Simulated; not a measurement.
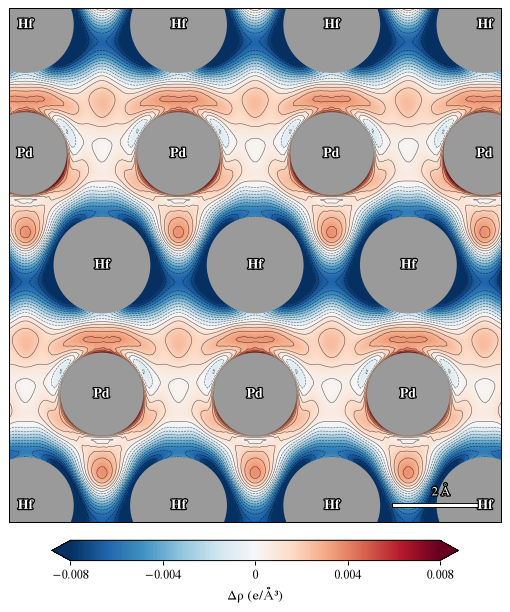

HfPd: difference of two self-consistent densities at the same geometry, ρ(r2SCAN) − ρ(PBE), on the (001) plane of the conventional cell. Grey discs cover the cores, where the PAW densities can't be compared. Cores are masked to 1.0 Å (Hf) and 0.9 Å (Pd).

Space group Cmcm. The cell comes from a database of computed structures, not from a measurement.

Both runs: unnamed code, scalar-relativistic, plane waves and PAW, same cutoff, k-points and PAW files (made with PBE).

> How does the change of level move the electrons?

Against PBE, and outside the masked cores, the largest gain, 0.007 e/Å³, lies 1.2 Å from a palladium nucleus, and the largest loss lies at the edge of the masked core of Hf.
- Bader charges are Hf +1.53 and Pd −1.53 e with PBE and Hf +1.66 and Pd −1.66 e with r2SCAN. Among metals such charges hang on how the charge between the atoms is shared out.
- At this volume the pressure is 4 GPa with PBE and 1 GPa with r2SCAN.

Timing: of two timed runs behind this (inputs of 4 atoms), the shorter took 75 s of wall time and the longer 1.8 min, on one thread of Arm Neoverse V2. The hosts were shared with other jobs. The program was a development build.
